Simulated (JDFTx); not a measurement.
# CdS: what the fields show

The calculation's input:

```
lattice \
    8.0524434913    -4.0262217458     0.0000000000 \
    0.0000000000     6.9736206261     0.0000000000 \
    0.0000000000     0.0000000000    10.9682972366
coords-type Lattice
ion Cd     0.0000000000     0.0000000000     0.4426919200 1
ion S      0.6666666667     0.3333333333     0.4343080800 1

ion-species pseudo/Cd.upf
ion-species pseudo/S.upf
elec-cutoff 51 408
elec-ex-corr gga-PBEsol
kpoint-folding 7 7 5
elec-smearing Fermi 0.0018374661
elec-n-bands 19
electronic-SCF nIterations 100 energyDiffThreshold 1e-09
electronic-minimize nIterations 30 energyDiffThreshold 1e-7
forces-output-coords Cartesian

dump-name run.$VAR
dump End Ecomponents EigStats BandEigs Kpoints Forces Stress ElecDensity Dtot KEdensity
```

Command:

```sh
jdftx -c 1 -i CdS.in -o CdS.out
```

Below, planes, directions and counts refer to the conventional cell (a = 4.26 Å, b = 4.26 Å, c = 5.80 Å, α = 90.00°, β = 90.00°, γ = 120.00°).

Space group P3m1; a structure from a database of computed crystals, not necessarily the ambient phase.

The calculation used Kohn-Sham DFT of a periodic cell, PBEsol, PseudoDojo-SR-PBEsol-0.4.1-standard in JDFTx.

In a pseudopotential calculation such maps are meaningful between the atoms, not at the nuclei.

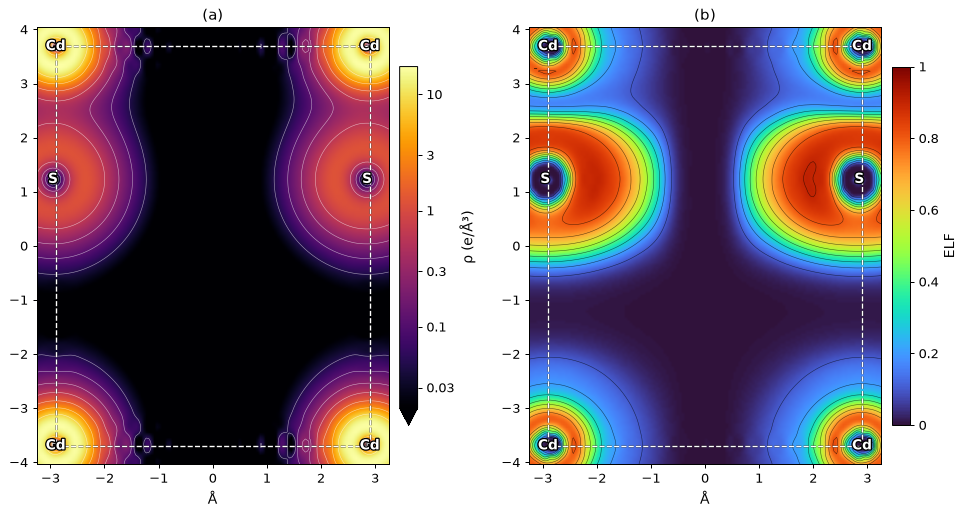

Figure 1. (a) valence electron density; (b) ELF on the (110) plane of the conventional cell.

> What does the map show?

- The section cuts through Cd and S sites.
- Cd–S (2.46 Å): ρ at the midpoint is about 0.47 e/Å³; the ELF peaks at about 0.85 in the valence shell of S, 0.7 Å from its nucleus, and is about 0.35 at the midpoint.
- The density dies away to nearly zero in the voids.
- The ELF also peaks beside S, away from the bonds: lone-pair regions.
- The features right at Cd lie inside the core regions, where the map follows smoothed inner orbitals and isn't to be read closely.

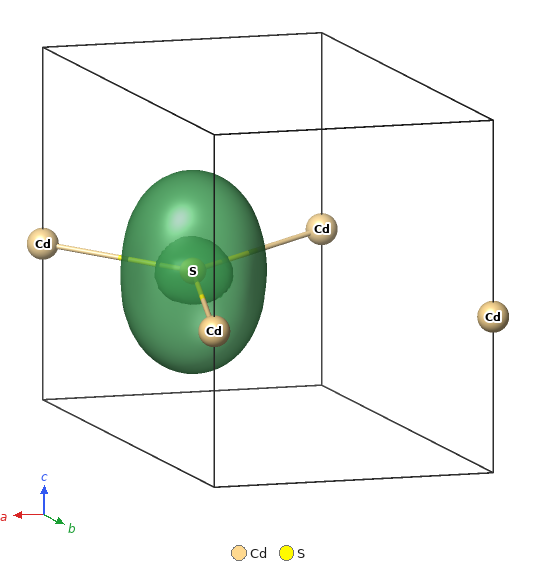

Figure 2. Isosurface of the ELF at 0.7 (green), seen at an oblique angle. Core shells and regions of very low density are left out. Sticks mark near contacts.

> Describe the localisation domains.

The ELF exceeds this value in one region wrapped around S (its valence shell), counted in one cell of 2 atoms. Any copies at cell faces, edges or corners count once.

> Does the calculation give a band gap?

It is gapped, with a Kohn–Sham gap of 1.4 eV on the k-point mesh (the band edges may lie off the mesh, which would make the gap smaller).

Cost: the PBEsol equation of state behind this (2 atoms in its input) needed 3.5 min on one thread of Intel Xeon 6975P-C (Granite Rapids). The host was shared with other jobs, which can slow a run.
